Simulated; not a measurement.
## Two runs on ScAl

System: ScAl (Pm-3m, 2 atoms in the cell).
Method of run 1: DFT PBEsol, scalar-relativistic, plane waves, PAW, no spin polarisation.

The structure derives from a Materials Project entry. Text and figures count atoms from 1; the logs count them from 0 in places.

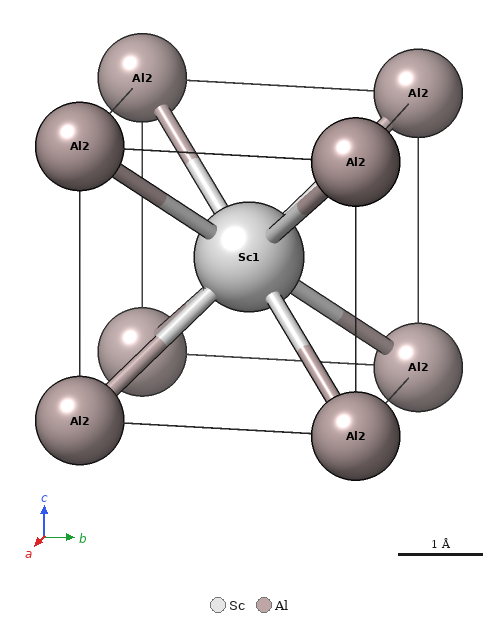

Fig. 1: The starting structure (ball-and-stick view of the cell of the calculation, seen slightly off an axis; atoms are numbered from 1 in the order of the input). An atom can appear more than once, as a periodic image.

**The input, run 1**
```yaml
crystal:
  lattice:
    - [3.37034897, 0.0, 0.0]
    - [0.0, 3.37034897, 0.0]
    - [0.0, 0.0, 3.37034897]
  atoms:
    - { symbol: Sc, position: [0.5, 0.5, 0.5] }
    - { symbol: Al, position: [0.0, 0.0, 0.0] }
basis:
  ecutwfc: 420
kpoints:
  mp_grid: { grid: [12, 12, 12] }
hamiltonian:
  xc: pbesol
scf:
  occupations: { method: gaussian, width: 0.1 }
output:
  forces: true
  stress: true
  eigenvalues: true
relax:
  adjacent_minimum: "off"
  f_tol: 0.01
  max_steps: 60
  cell: { stress_tol: 0.05 }
```

Command:
```bash
dft run input.yaml --threads 1 --pin off --max-ram 2560MiB --backend cpu --events-out ev --progress --plain --runs-dir out
```

Hardware: 1 thread of Intel Xeon @ 2.50GHz (Skylake/Cascade Lake), 192 GiB of memory available, shared host.

**Output, shortened to warnings, some set-up lines, iterations and results (run 1)**
```
Basis set: ecut = 420 eV, 739 PW (Γ), exchange–correlation on 48×48×48 points (8 copies of the dense FFT grid, shifted against one another)
Symmetry: 48 space group operations
k-points: 84 of 1728
Initial density: superposition of atomic densities (neutral atoms: chi_scale 0, normalization atom), corrected by the library's trained network
[...]
SCF iter   1: F=—  HF=-2636.849048 eV  |F-HF|=—  |Δ(HF+E_count)|=         —  Δρ=2.55e-3  dr2=3.63e-3  ethr=1.77e-3  ⟨swp⟩=5.0  Hψ=4890  notcnv=0
SCF iter   2: F=—  HF=-2636.847904 eV  |F-HF|=—  |Δ(HF+E_count)|=   1.14e-3  Δρ=1.60e-3  dr2=1.54e-3  ethr=2.59e-5  ⟨swp⟩=1.0  Hψ=1596  notcnv=0
SCF iter   3: F=—  HF=-2636.847380 eV  |F-HF|=—  |Δ(HF+E_count)|=   5.24e-4  Δρ=3.37e-4  dr2=6.54e-5  ethr=1.10e-5  ⟨swp⟩=2.0  Hψ=1178  notcnv=0
SCF iter   4: F=—  HF=-2636.847356 eV  |F-HF|=—  |Δ(HF+E_count)|=   2.36e-5  Δρ=1.78e-4  dr2=1.91e-5  ethr=4.67e-7  ⟨swp⟩=2.3  Hψ=1421  notcnv=0
SCF iter   5: F=—  HF=-2636.847351 eV  |F-HF|=—  |Δ(HF+E_count)|=   4.80e-6  Δρ=7.70e-5  dr2=3.45e-6  ethr=1.37e-7  ⟨swp⟩=1.9  Hψ=1028  notcnv=0
[... 24 lines ...]
SCF iter   3: F=—  HF=-2636.852416 eV  |F-HF|=—  |Δ(HF+E_count)|=   1.01e-8  Δρ=2.24e-6  dr2=2.14e-9  ethr=4.44e-11  ⟨swp⟩=2.3  Hψ=1271  notcnv=0
SCF iter   4: F=—  HF=-2636.852416 eV  |F-HF|=—  |Δ(HF+E_count)|=  5.55e-10  Δρ=5.58e-7  dr2=1.21e-10  ethr=1.53e-11  ⟨swp⟩=2.4  Hψ=1443  notcnv=0
SCF iter   5: F=-2636.852416 eV  HF=-2636.852416 eV  |F-HF|=9.09e-13  |Δ(HF+E_count)|=  2.18e-11  Δρ=2.09e-7  dr2=9.64e-12  ethr=1.00e-12  ⟨swp⟩=3.5  Hψ=3471  notcnv=0
SCF 5 converged in 5 iterations: F = -2636.852416 eV  dr2 = 9.64e-12
relax step   5: F+E_penalty+E_count = -2636.85241617 eV  Δ(F+E_penalty+E_count) = +1.713e-4 eV  max|allowed force component| = 4.207e-30 eV/Å  Δτ_max = 0.0000 Å  P = -0.009 …
basis re-selected at this cell: Δ(F+E_penalty+E_count) = +1.713e-4 eV, ΔP = -0.007 GPa vs the last step (what re-selecting the basis moved, of the pressure what is left beyond the Pulay correction that the steps carried, after the strain that the cell walked since its last selection, with what the …
SCF converged after 5 iterations
Free energy (F): -2636.852416 eV
Harris-Foulkes:  -2636.852416 eV  (|F-HF|=9.09e-13)
Internal energy: -2636.848933 eV  (E = F + TS)
E sigma→0 (E₀):  -2636.850675 eV
Entropy (-TS):   -0.003483 eV (-1.742 meV/atom)
Fermi energy:    9.782877 eV
--- Per-component energies (eV) ---
  E_band       = -147.255383
  E_kinetic    = 285.319767
  E_local      = -908.526797  (includes V_loc(G=0)·N_el)
  E_nonlocal   = 94.924616
  E_hartree    = 329.890554
  E_xc         = -143.420792
  E_vxc        = -158.612074  (∫ρ·V_xc dr)
  E_paw        = -1387.185374  (= ΣΔE_a)
  E_vpaw       = -120.142043  (= ΣTr[D̂ρ^β])
  E_aug_tail   = 0.000009  (compensation charges beyond the density's cutoff)
  E_ewald      = -907.999081
  E_core_change = 0.148164  (= ΣΔE_core)
  E_smearing   = -0.003483  (= −TS)
  E_closure    = -0.000000  (closes the sum)
  Σ components = -2636.852416   (vs F -2636.852416, Δ=0.00e0)
--- Forces (eV/Å), atoms counted from 1 ---
  atom   1  Sc    -0.00000000     0.00000000    -0.00000000
  atom   2  Al     0.00000000    -0.00000000    -0.00000000
  max |Σ_I F_I| component: 8.81e-30 eV/Å
--- Stress (GPa, compression-positive) ---
       -0.008561      -0.000000       0.000000
       -0.000000      -0.008561       0.000000
        0.000000       0.000000      -0.008561
  P = ⅓ Tr σ = -0.0086 GPa (-0.086 kbar)
--- Relaxed structure (4 steps of the walk, 4 accepted, 1 SCFs on fresh bases) ---
  F+E_penalty+E_count = -2636.85241617 eV   max|allowed force component| = 4.207e-30 eV/Å   (the final SCF, on the basis selected at the relaxed cell)
  cell:  # Å, volume = 37.4073 Å³
    - [3.3444038801108085, 1.8055593228630334e-34, -2.547844822262281e-34]
    - [6.941372507895662e-34, 3.3444038801108085, 0.0]
    - [-2.547844822262281e-34, 0.0, 3.3444038801108085]
  atoms:
    - { symbol: Sc, position: [0.49999999999999994, 0.49999999999999994, 0.49999999999999994] }
    - { symbol: Al, position: [-2.3809724669597693e-36, 5.952431167437995e-37, 1.6241113828247928e-48] }
```

The input of run 2 differs as follows (lines with − go, lines with + come):
```diff
-  mp_grid: { grid: [12, 12, 12] }
+  mp_grid: { grid: [1, 1, 1] }
```

Predict how the results change.

The free energy of run 2 is 99.5 meV per atom lower, which measures how much it depends on this numerical setting. A gap of 6.28 eV opens on the mesh, where run 1 has none. Between meshes this is a matter of sampling: the true gap is no larger than the smaller value. The volume per atom goes from 18.70 to 12.75 Å³. The SCF takes 40 iterations over all geometry steps against 24. The irreducible k-points go from 84 to 1. On the same kind of shared host run 2 took about 0.26 times as long.

**Output, shortened to warnings, some set-up lines, iterations and results (run 2)**
```
Basis set: ecut = 420 eV, 739 PW (Γ), exchange–correlation on 48×48×48 points (8 copies of the dense FFT grid, shifted against one another)
Symmetry: 48 space group operations
k-points: 1
Initial density: superposition of atomic densities (neutral atoms: chi_scale 0, normalization atom), corrected by the library's trained network
[...]
SCF iter   1: F=—  HF=-2637.612314 eV  |F-HF|=—  |Δ(HF+E_count)|=         —  Δρ=1.12e-1  dr2=7.56e0  ethr=1.77e-3  ⟨swp⟩=5.0  Hψ=60  notcnv=0
SCF iter   2: F=—  HF=-2635.821572 eV  |F-HF|=—  |Δ(HF+E_count)|=    1.79e0  Δρ=6.41e-2  dr2=1.53e0  ethr=1.77e-3  ⟨swp⟩=4.0  Hψ=35  notcnv=0
SCF iter   3: F=—  HF=-2635.351138 eV  |F-HF|=—  |Δ(HF+E_count)|=   4.70e-1  Δρ=2.03e-2  dr2=1.31e-1  ethr=1.77e-3  ⟨swp⟩=3.0  Hψ=31  notcnv=0
SCF iter   4: F=—  HF=-2635.329570 eV  |F-HF|=—  |Δ(HF+E_count)|=   2.16e-2  Δρ=3.47e-3  dr2=2.57e-3  ethr=9.37e-4  ⟨swp⟩=2.0  Hψ=18  notcnv=0
SCF iter   5: F=—  HF=-2635.330893 eV  |F-HF|=—  |Δ(HF+E_count)|=   1.32e-3  Δρ=1.46e-3  dr2=7.37e-4  ethr=1.84e-5  ⟨swp⟩=2.0  Hψ=22  notcnv=0
[... 44 lines ...]
SCF iter   3: F=—  HF=-2637.051332 eV  |F-HF|=—  |Δ(HF+E_count)|=   6.32e-6  Δρ=3.12e-5  dr2=2.44e-7  ethr=6.49e-9  ⟨swp⟩=2.0  Hψ=13  notcnv=0
SCF iter   4: F=—  HF=-2637.051332 eV  |F-HF|=—  |Δ(HF+E_count)|=   8.39e-8  Δρ=3.21e-6  dr2=7.58e-10  ethr=1.74e-9  ⟨swp⟩=3.0  Hψ=18  notcnv=0
SCF iter   5: F=-2637.051332 eV  HF=-2637.051332 eV  |F-HF|=4.55e-13  |Δ(HF+E_count)|=  1.18e-10  Δρ=4.68e-7  dr2=1.97e-11  ethr=1.00e-12  ⟨swp⟩=3.0  Hψ=48  notcnv=0
SCF 7 converged in 5 iterations: F = -2637.051332 eV  dr2 = 1.97e-11
relax step   7: F+E_penalty+E_count = -2637.05133196 eV  Δ(F+E_penalty+E_count) = +1.141e-3 eV  max|allowed force component| = 1.210e-29 eV/Å  Δτ_max = 0.0000 Å  P = -0.011 …
basis re-selected at this cell: Δ(F+E_penalty+E_count) = +1.141e-3 eV, ΔP = -0.011 GPa vs the last step (what re-selecting the basis moved, of the pressure what is left beyond the Pulay correction that the steps carried, after the strain that the cell walked since its last selection, with what the …
SCF converged after 5 iterations
Free energy (F): -2637.051332 eV
Harris-Foulkes:  -2637.051332 eV  (|F-HF|=4.55e-13)
Internal energy: -2637.051332 eV  (E = F + TS)
E sigma→0 (E₀):  -2637.051332 eV
Fermi energy:    17.308062 eV
--- Per-component energies (eV) ---
  E_band       = -53.944757
  E_kinetic    = 301.288807
  E_local      = -770.840159  (includes V_loc(G=0)·N_el)
  E_nonlocal   = 99.124572
  E_hartree    = 304.679580
  E_xc         = -150.391110
  E_vxc        = -167.812197  (∫ρ·V_xc dr)
  E_paw        = -1389.335151  (= ΣΔE_a)
  E_vpaw       = -125.064879  (= ΣTr[D̂ρ^β])
  E_aug_tail   = 0.000011  (compensation charges beyond the density's cutoff)
  E_ewald      = -1031.726046
  E_core_change = 0.148164  (= ΣΔE_core)
  E_smearing   = -0.000000  (= −TS)
  E_closure    = 0.000000  (closes the sum)
  Σ components = -2637.051332   (vs F -2637.051332, Δ=0.00e0)
--- Forces (eV/Å), atoms counted from 1 ---
  atom   1  Sc     0.00000000     0.00000000     0.00000000
  atom   2  Al     0.00000000     0.00000000     0.00000000
  max |Σ_I F_I| component: 8.84e-29 eV/Å
--- Stress (GPa, compression-positive) ---
       -0.010556      -0.000000       0.000000
       -0.000000      -0.010556       0.000000
        0.000000       0.000000      -0.010556
  P = ⅓ Tr σ = -0.0106 GPa (-0.106 kbar)
--- Relaxed structure (6 steps of the walk, 6 accepted, 1 SCFs on fresh bases) ---
  F+E_penalty+E_count = -2637.05133196 eV   max|allowed force component| = 1.210e-29 eV/Å   (the final SCF, on the basis selected at the relaxed cell)
  cell:  # Å, volume = 25.4988 Å³
    - [2.9433352592625632, -1.905868174133205e-35, -1.5437532210478937e-33]
    - [-1.905868174133205e-35, 2.9433352592625632, -5.135813185032629e-34]
    - [-1.5437532210478937e-33, -5.135813185032629e-34, 2.9433352592625632]
  atoms:
[...]
```

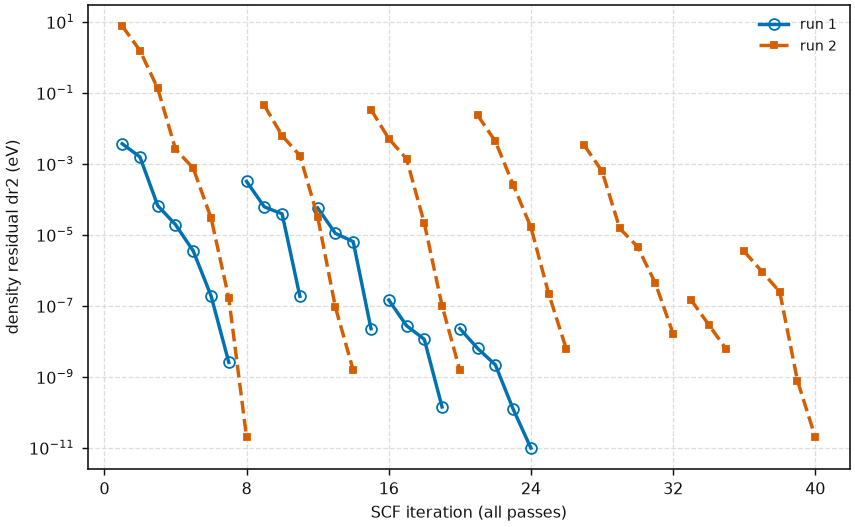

Fig. 2: Convergence of the two runs: density residual dr2 against the SCF iteration. A break in a curve parts two SCF passes. Run 1 takes 24 iterations in all, and run 2 takes 40.

**The two runs side by side**

| quantity | run 1 | run 2 |
| --- | --- | --- |
| outcome | converged | converged |
| free energy per atom (eV) | −1318.4262 | −1318.5257 |
| energy per atom, smearing taken to zero (eV) | −1318.4253 | −1318.5257 |
| gap on the mesh (eV) | 0.00 | 6.28 |
| pressure (GPa) | −0.01 | −0.01 |
| volume per atom (Å³) | 18.70 | 12.75 |
| largest force (eV/Å) | 0.000 | 0.000 |
| SCF iterations | 24 | 40 |
| irreducible k-points | 84 | 1 |
| wall time (shared host) | 15 s | 3.9 s |

For run 2: The mesh needn't hold the band edges, so the true gap of this method can differ. The k-point mesh may be coarse for a cell of this size, so the results may not be converged.
